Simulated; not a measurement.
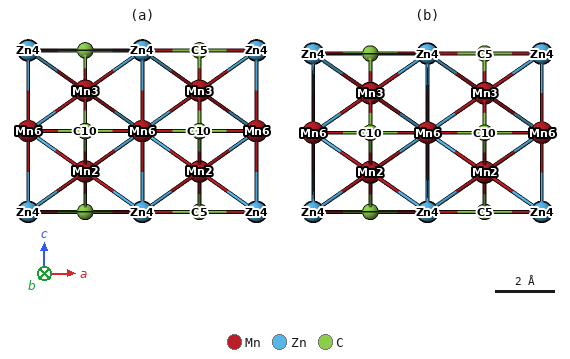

The structure of crystalline Mn3ZnC (set up in Pm-3m) before (left) and after (right) a relaxation, at one scale.

The picture is a ball-and-stick view of the reduced cell, repeated 2 × 1 × 1 with one cell outlined, seen along the b axis. Lengths and directions refer to the drawn axes.

Case: antiferromagnetic, doubled cell, propagation vector (0, 1/2, 1/2).

All numbers below come from DFT PBE, scalar-relativistic, plane waves, PAW.

Input
```yaml
crystal:
  lattice:
    - [3.875537, 0.0, 0.0]
    - [0.0, 3.875537, 3.875537]
    - [0.0, 0.0, 7.751074]
  atoms:
    - { symbol: Mn, position: [0.0, 0.5, 0.0], spin: 4.0 }
    - { symbol: Mn, position: [0.5, 0.5, 0.75], spin: 4.0 }
    - { symbol: Mn, position: [0.5, 0.0, 0.25], spin: 4.0 }
    - { symbol: Zn, position: [0.0, 0.0, 0.0] }
    - { symbol: C, position: [0.5, 0.5, 0.0] }
    - { symbol: Mn, position: [0.0, 0.5, 0.5], spin: -4.0 }
    - { symbol: Mn, position: [0.5, 0.5, 0.25], spin: -4.0 }
    - { symbol: Mn, position: [0.5, 0.0, 0.75], spin: -4.0 }
    - { symbol: Zn, position: [0.0, 0.0, 0.5] }
    - { symbol: C, position: [0.5, 0.5, 0.5] }
basis:
  ecutwfc: 420
kpoints:
  mp_grid: { grid: [10, 10, 5] }
hamiltonian:
  xc: pbe
scf:
  occupations: { method: gaussian, width: 0.1 }
  lower_state_search: "off"
output:
  forces: true
  stress: true
  eigenvalues: true
  populations: true
magnetization:
  spin_polarized: true
relax:
  adjacent_minimum: "off"
  f_tol: 0.01
  max_steps: 60
  cell: { stress_tol: 0.05 }
```

Run as
```bash
dft run input.yaml --threads 1 --pin off --max-ram 2560MiB --backend cpu --events-out ev --progress --plain --runs-dir out
```

**Describe what moved and what it gained.**

The run was cut off at its time limit before the relaxation converged, so the last structure is only a point on the way. The energy falls by 0.111 eV per cell of the calculation in 2 geometry steps. The largest force component goes from 0.38 to 0.12 eV/Å. Pressure: −2.50 GPa at the start and 0.37 GPa at the end. The largest moves relative to the cell, 0.082 Å, are those of Mn1 and Mn6. Mn1 goes along +b. Largest moves by element: Mn 0.082 Å, C 0.035 Å, Zn 0.029 Å. Cell: a 3.876 → 3.881 Å (+0.1 %), b 5.481 → 5.478 Å (−0.1 %), c 5.481 → 5.373 Å (−2.0 %). Volume −1.9 %. Some distances before and after: Mn1–Mn7 2.740 → 2.666 Å, Mn1–Zn4 2.740 → 2.686 Å, Mn1–Mn2 2.740 → 2.795 Å, Mn1–Zn4 (another image) 2.740 → 2.792 Å. Bond angles that change, for instance: C5–Mn1–C5 180.0° → 173.0°, Mn1–C5–Mn1 180.0° → 173.0°, Zn4–Mn1–C5 90.0° → 93.5°. The space group (tolerance 0.01 Å) goes from Pm-3m (No. 221) to Amm2 (No. 38). The run took 11 min on 1 thread of AMD EPYC 7B13 (Zen 3), on a shared host, peak memory 1.4 GiB.
